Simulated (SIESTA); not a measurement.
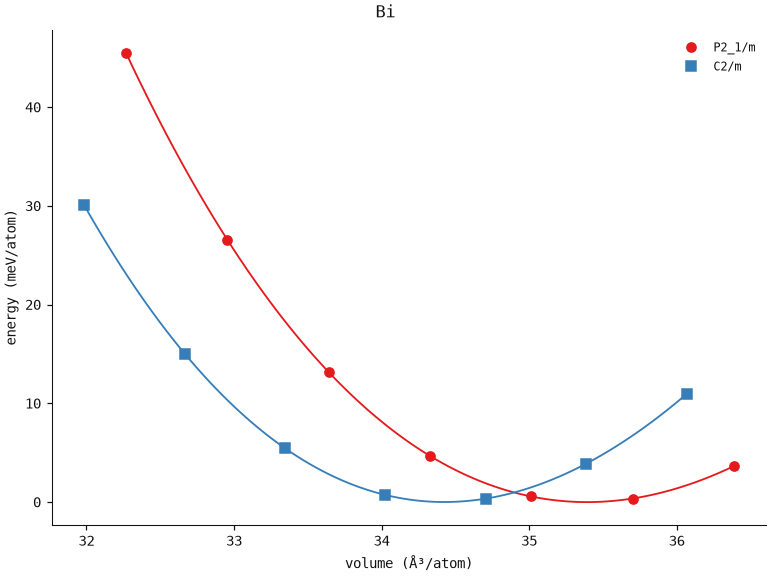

The picture above shows the energy against volume, with one curve for each structure, for Bi. Each energy curve has its own zero, so the curves don't rank the structures.

Calculation (SIESTA 5.4.2): DFT in numerical atomic orbitals with pseudopotentials, no spin polarisation; energies at scaled volumes of the given cell, shape and fractions fixed, counted from the fit's minimum, third-order Birch-Murnaghan fit. Level: PBE.

```
       setting                                                                     value
   occupations                                                               Fermi–Dirac
smearing width                                                                   0.05 eV
    potentials  PseudoDojo 0.4 standard, converted to PSML, two zetas on semicore shells
```

Settings that differ: P2_1/m: k mesh 6×6×4; C2/m: k mesh 6×6×9.

**Order the curves by fitted equilibrium volume, smallest first.**

C2/m 34.424, P2_1/m 35.392 Å³/atom.

**Order the curves by fitted bulk modulus, smallest first.**

P2_1/m 44.1, C2/m 48.7 GPa.

Limits of the calculation: mulliken charges mean little with such far-reaching orbitals; spin-orbit coupling left out, heavy elements; the atomic fractions, and in a volume scan the shape, are frozen while scaling, which makes layered, chain and framework solids too stiff.

Run times: of two timed runs behind this (PBE equation of state; inputs of 2 to 4 atoms), the shorter needed 5.8 min of wall time and the longer 6.5 min, on one thread of AMD EPYC 7R43 (Zen 3) or Arm Neoverse V1. The hosts were shared with other jobs, which can slow a run.
